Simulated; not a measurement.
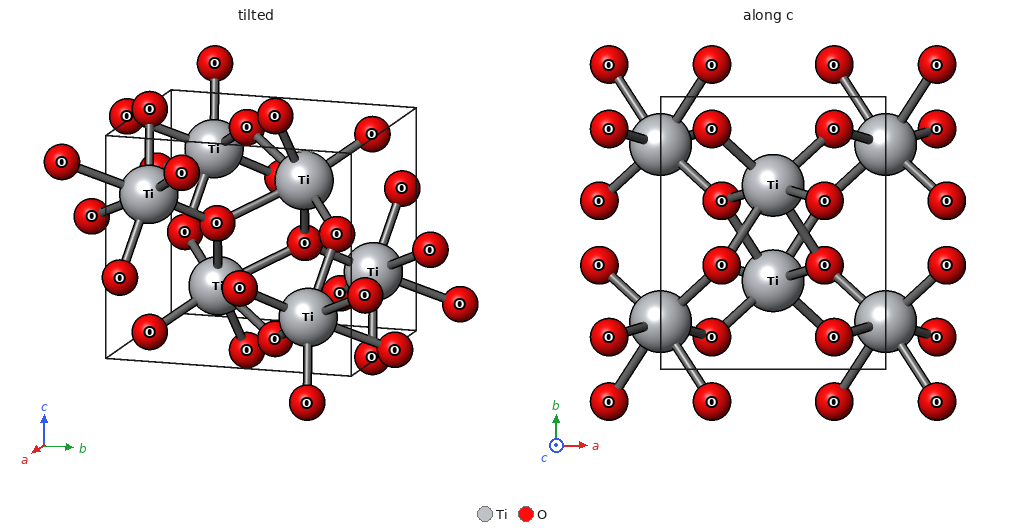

An orthographic ball-and-stick view of the structure, slightly off an axis and along the c axis. The box is the conventional unit cell; atoms on or close to its faces, edges and corners are drawn wherever they repeat. Some neighbours outside the box are added.

TiO2, space group Pbcn (No. 60), a = 4.54 Å, b = 5.50 Å, c = 4.88 Å, α = 90.00°, β = 90.00°, γ = 90.00°.

The calculation used an electronic-structure code, DFT, PBEsol, plane waves, PAW, with 420 eV cutoff, 4×4×4 k-points, no spin polarisation.

### Is it conducting or gapped at this level?

A semiconductor at this level, with a gap of 2.66 eV, indirect; the smallest direct gap is 2.72 eV.

### Give the high-frequency dielectric constant.

ε∞ averages 7.4.

Provenance: a structure listed in the Materials Project. Earlier steps of the study, as a rule a relaxation of our own, may have changed the cell and positions, so they can lie some per cent off the listed ones. A calculation with the program used it as input.

The PBEsol phonon run behind this took 34 s of wall time on one NVIDIA H100 GPU, with 2 threads of AMD EPYC 7R13 (Zen 3). The host was shared, and the program was a development build.
